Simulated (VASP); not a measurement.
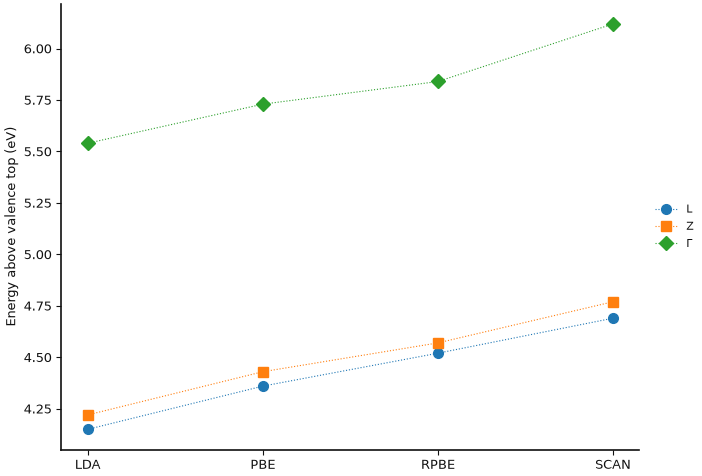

Lowest conduction level at each named k point, counted from the valence-band top at Z, by several methods on one cell of TlO$_{3}$Cl, space group R3m, 5 atoms in the primitive cell; a = 6.116 Å, c = 8.726 Å (hexagonal axes). All runs are without spin-orbit coupling and carry no moments. In reduced coordinates of the cell that was run, L is (0.5, 0, 0) and Z is (0.5, 0.5, 0.5).

Does SCAN shift these levels rigidly from PBE?

Answer. The shifts are +0.33 eV at L, +0.34 eV at Z and +0.39 eV at Γ, and at points that aren't plotted +0.31 eV (F): over the named points that both runs hold, a spread of 0.08 eV on a mean of 0.34 eV, so one shift describes them only roughly.

How do the methods rank at L?

Answer. From low to high: LDA 4.15, PBE 4.36, RPBE 4.52, SCAN 4.69 eV.

```
method  program  L (eV)  Z (eV)  Γ (eV)
   LDA     VASP    4.15    4.22    5.54
   PBE     VASP    4.36    4.43    5.73
  RPBE     VASP    4.52    4.57    5.84
  SCAN     VASP    4.69    4.77    6.12
```

Settings. LDA: VASP PAW LDA potentials, release 64 (Tl_d, Cl, O), 6×6×6 k mesh, 900 eV cutoff, Gaussian smearing of 0.02 eV (VASP). PBE: VASP PAW PBE potentials, release 64 (Tl_d, Cl, O), 6×6×6 k mesh, 520 eV cutoff, Fermi-Dirac smearing of 0.05 eV (VASP). RPBE: VASP PAW PBE potentials, release 64 (Tl_d, Cl, O), 6×6×6 k mesh, 520 eV cutoff, Gaussian smearing of 0.02 eV (VASP 6.6.1). SCAN: SCAN with D3 dispersion, VASP PAW PBE potentials, release 64 (Tl_d, Cl, O), 6×6×6 k mesh, 520 eV cutoff, Fermi-Dirac smearing of 0.05 eV (VASP 6.6.1).

Spin-orbit coupling is left out, which matters for Tl. The cell comes from a database of computed structures, and whether it is the stable form of this composition wasn't checked. RPBE and SCAN: the PAW data sets were made with another functional. In reduced coordinates of the cell that was run, F is (0.5, 0.5, 0).

Wall-clock times with 5 atoms in the input: PBE single point, 64 s; RPBE single point, 73 s; LDA single point, 90 s; SCAN+D3 band structure, 27 min. They ran on one MPI rank of various AMD EPYC and Intel Xeon processors. Launch command: `mpirun -np 1 vasp_std > vasp.out`. Each time covers all that its run computed. The hosts were shared, so the times are rough.
